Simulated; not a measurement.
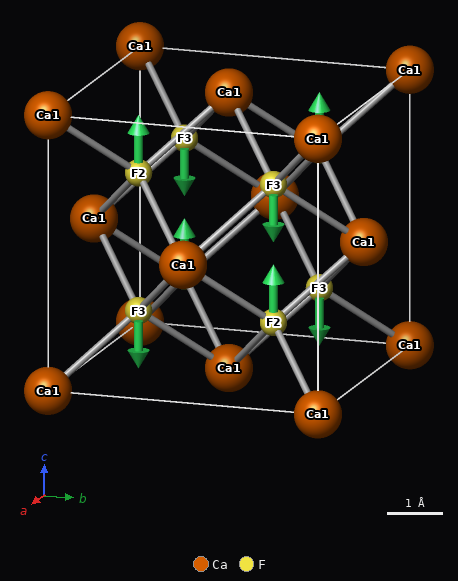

Phonons of crystalline CaF2 relaxed at 7 GPa, space group Fm-3m (No. 225), at the zone centre. The optical levels lie at 321 (×3), 373 (×3) cm⁻¹. One mode is drawn. The green arrows are the displacements of the atoms (eigenvector over the root of the mass), of arbitrary overall length and sign. A ball-and-stick model of the conventional cell (4 times the calculation's cell), seen slightly off an axis. Lengths and directions refer to the drawn axes.

These are results of DFT LDA, scalar-relativistic, plane waves, PAW, not measurements. Set-up: plane-wave cutoff 420 eV; k-point mesh 8 × 8 × 8; occupations fixed; target pressure 7 GPa; no spin polarisation.

Frequencies are those without the non-analytic (LO–TO) term.

### Which of these frequencies is the drawn mode's?

The level at 373 cm⁻¹. This is the T₂g mode (triply degenerate; one member of the set is drawn), the highest optical level, Raman-active by symmetry. The Ca atoms stay at rest; atoms of one kind move against one another, with no net shift of their sublattice.

Cost: the LDA phonon run behind this took 25 s of wall time on one thread of Intel Xeon Platinum 8375C (Ice Lake), with a peak memory of 0.53 GiB. Launch command: `dft run input.yaml --threads 1 --pin off --max-ram 3072MiB --backend cpu --events-out ev --progress --plain --runs-dir out`. The host was shared, so the time is rough. The program was a development build.
